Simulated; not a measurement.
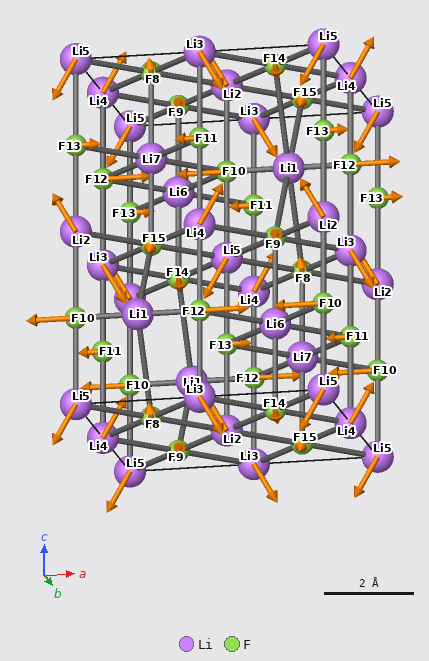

A relaxation of a defect cell of composition Li$_{7}$F$_{8}$ (cell charge −1) (started half-way along a vacancy jump, in the symmetry of that start). The starting structure is drawn; orange arrows show the displacements, 5 times their true length.

A ball-and-stick model of the conventional cell (2 times the calculation's cell), seen from a free direction. Lengths and directions refer to the drawn axes.

All numbers below come from an electronic-structure code, DFT PBE, scalar-relativistic, plane waves, PAW.

Input file:
```yaml
crystal:
  lattice:
    - [4.0670678689, 0.0, 4.0670678689]
    - [0.0, -4.0670678689, 4.0670678689]
    - [4.0670678689, -4.0670678689, 0.0]
  atoms:
    - { symbol: Li, position: [0.0, -0.25, 0.5] }
    - { symbol: Li, position: [0.5, 0.5, 0.5] }
    - { symbol: Li, position: [0.5, 0.0, 0.5] }
    - { symbol: Li, position: [0.0, 0.5, 1.0] }
    - { symbol: Li, position: [0.0, 0.0, 1.0] }
    - { symbol: Li, position: [0.5, 0.5, 1.0] }
    - { symbol: Li, position: [0.5, 0.0, 1.0] }
    - { symbol: F, position: [0.75, 0.75, 0.25] }
    - { symbol: F, position: [0.75, 0.25, 0.25] }
    - { symbol: F, position: [0.25, 0.75, 0.25] }
    - { symbol: F, position: [0.25, 0.25, 0.25] }
    - { symbol: F, position: [0.75, 0.75, 0.75] }
    - { symbol: F, position: [0.75, 0.25, 0.75] }
    - { symbol: F, position: [0.25, 0.75, 0.75] }
    - { symbol: F, position: [0.25, 0.25, 0.75] }
total_charge: -1
basis:
  ecutwfc: 420
kpoints:
  mp_grid: { grid: [4, 4, 4] }
hamiltonian:
  xc: pbe
scf:
  occupations: { method: gaussian, width: 0.05 }
output:
  forces: true
  stress: true
  eigenvalues: true
relax:
  adjacent_minimum: "off"
  f_tol: 0.02
  max_steps: 60
  escape_saddle: false
```

Run as
```bash
dft run input.yaml --threads 4 --pin off --max-ram 9216MiB --backend cpu --events-out ev --progress --plain --runs-dir out
```

**Describe the change and its energy.**

The largest moves, 0.23 Å, are those of F10 and F12. F12 goes along +a. By element the largest moves are F 0.23 Å, Li 0.22 Å. The cell doesn't change. Near-neighbour distances that change, for instance: Li1–F10 1.438 → 1.671 Å, Li1–Li2 2.491 → 2.708 Å, Li2–F10 2.034 → 2.226 Å, Li2–F13 2.034 → 1.858 Å. Bond angles that change, for instance: Li3–F11–Li4 180.0° → 165.9°, F8–Li5–F15 180.0° → 167.5°, Li6–F10–Li7 90.0° → 101.5°. The energy falls by 1.618 eV per cell of the calculation in 4 geometry steps. The largest force component goes from 3.9 to 0.018 eV/Å. The run took roughly 29 core-seconds on a shared host.

Limits of the set-up: the periodic images lie only 5.8 Å apart, so the values are limited by the cell's size; the cell is charged, on a uniform background, and energies carry no finite-size correction.
